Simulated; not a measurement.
The calculation's input:

```
crystal:
  lattice:
    - [-2.6538073481, 2.6538073481, 3.8110552092]
    - [2.6538073481, -2.6538073481, 3.8110552092]
    - [2.6538073481, 2.6538073481, -3.8110552092]
  atoms:
    - { symbol: Sr, position: [0.75, 0.25, 0.5] }
    - { symbol: Sr, position: [0.25, 0.75, 0.5] }
    - { symbol: Ti, position: [0.0, 0.0, 0.0] }
    - { symbol: Ti, position: [0.5, 0.5, 0.0] }
    - { symbol: O, position: [0.25, 0.25, 0.0] }
    - { symbol: O, position: [0.75, 0.75, 0.0] }
    - { symbol: O, position: [0.7144527914, 0.2144527914, 0.9289055828] }
    - { symbol: O, position: [0.2144527914, 0.2855472086, 0.5] }
    - { symbol: O, position: [0.2855472086, 0.7855472086, 0.0710944172] }
    - { symbol: O, position: [0.7855472086, 0.7144527914, 0.5] }
basis:
  ecutwfc: 420
kpoints:
  mp_grid: { grid: [8, 8, 8] }
hamiltonian:
  xc: pbesol
scf:
  occupations: { method: fixed }
output:
  forces: true
  stress: true
  eigenvalues: true
  write_density: true
  write_potential: true
  elf: true
  volumetric_format: npy
relax:
  adjacent_minimum: "off"
  f_tol: 0.002
  max_steps: 60
  cell: { stress_tol: 0.02, p_target: 20.0 }
```

Command:

```sh
dft run input.yaml --threads 4 --pin off --max-ram 10240MiB --backend cpu --events-out ev --progress --plain --runs-dir out
```

Below, planes, directions and counts refer to the conventional cell (a = 5.31 Å, b = 5.31 Å, c = 7.62 Å, α = 90.00°, β = 90.00°, γ = 90.00°).

The fields are those of the run's last geometry, not of the input's.

Space group I4/mcm; computed pressure about 20 GPa in this cell; computed without spin polarisation.

All numbers below come from an electronic-structure code, DFT PBEsol, scalar-relativistic, plane waves, PAW.

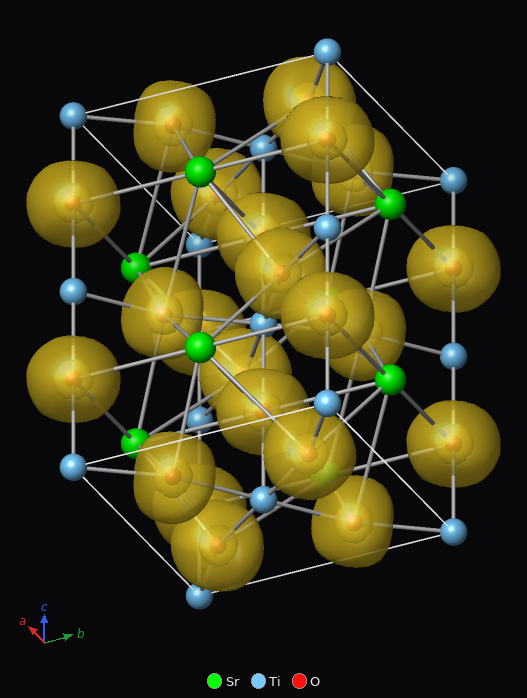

SrTiO$_{3}$. Isosurface of the ELF at 0.7 (yellow), seen at an oblique angle. Core shells and regions of very low density are left out. Sticks mark near contacts.

Core electrons are frozen (PAW), and the valence fields are smoothed inside the atomic spheres.

Where are the electrons localised?

Answer. The surface consists of twelve regions wrapped around O (the valence shell of each), counted in one cell of 20 atoms. Any copies at cell faces, edges or corners count once. Profiles from the grid: Ti–O (1.90 Å): the ELF peaks at about 0.80 in the valence shell of O, 0.6 Å from its nucleus, and is about 0.20 at the midpoint (no localised pair shows between them). Sr–O (2.49 Å): the ELF peaks at about 0.85 in the valence shell of O, 0.7 Å from its nucleus, and drops to about 0.10 between the two atoms: an ionic contact with no shared pair.

Time and hardware: a run of the PBEsol cell relaxation behind this (10 atoms in its input) took 38 s of wall time on 4 threads of Intel Xeon at 2.5 GHz (Skylake/Cascade Lake), with a peak memory of 0.65 GiB. The host was shared with other jobs. The program was a development build.
